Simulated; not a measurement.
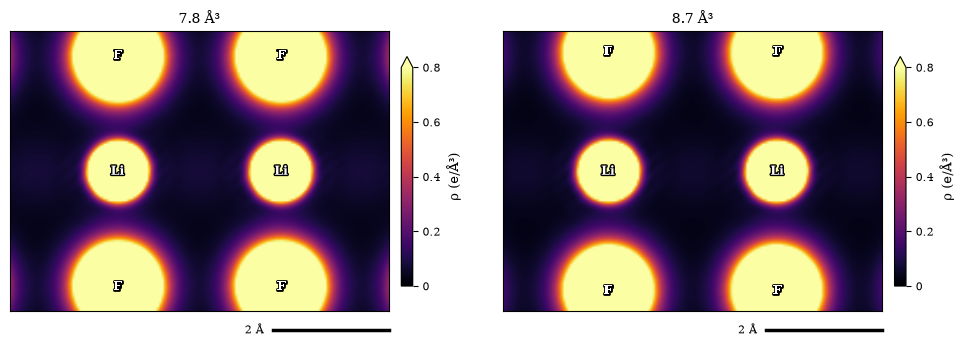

LiF. The valence electron density of cells scaled evenly to different volumes (given per atom above each panel), on the (011̄) plane of each (indices in the axes of the cell below), at one length scale and on one colour scale.

All numbers below come from Kohn-Sham DFT of a periodic cell, HSE06, built-in PAW.

The density is the valence pseudo-density of a PAW calculation; it isn't the true density close to the nuclei.

The largest cell:

```cif
data_structure
_symmetry_space_group_name_H-M 'P 1'
_symmetry_Int_Tables_number 1
_cell_length_a 2.9041
_cell_length_b 2.9041
_cell_length_c 2.9041
_cell_angle_alpha 60.000
_cell_angle_beta 60.000
_cell_angle_gamma 60.000
_cell_volume 17.32
loop_
_atom_site_label
_atom_site_type_symbol
_atom_site_fract_x
_atom_site_fract_y
_atom_site_fract_z
_atom_site_occupancy
F1 F 0.50000 0.50000 0.50000 1
Li1 Li 0.00000 0.00000 0.00000 1
```

| volume (Å³/atom) | Li–F contact in the plane (Å) | ρ at its midpoint (e/Å³) | pressure (GPa) | gap on the mesh (eV) | 
| --- | --- | --- | --- | --- |
| 7.84 | 1.987 | 0.282 | 2.2 | 11.80 | 
| 8.17 | 2.014 | ? | ? | ? | 
| 8.66 | 2.054 | 0.239 | −4.5 | 10.86 | 

Question: Estimate the missing row, and compare with the calculation.

Answer: Over the known rows ln ρ falls by 2.47 per Å of Li–F distance (the line through the two), which gives 0.264 e/Å³ at 2.014 Å; the calculation gives 0.264 e/Å³. For the pressure, a straight line in volume between the neighbouring rows gives −0.5 GPa; the calculation gives −0.9, lower because pressure rises ever faster on compression. For the gap on the mesh, a straight line in volume between the neighbouring rows gives 11.42 eV; the calculation gives 11.40.

Run times: 3 timed runs behind this (HSE06 single point; inputs of 2 atoms) took 7.6 to 16 s of wall time each, on one NVIDIA H100 GPU, with 2 threads of AMD EPYC 7R13 (Zen 3). The hosts were shared, and the program was a development build.
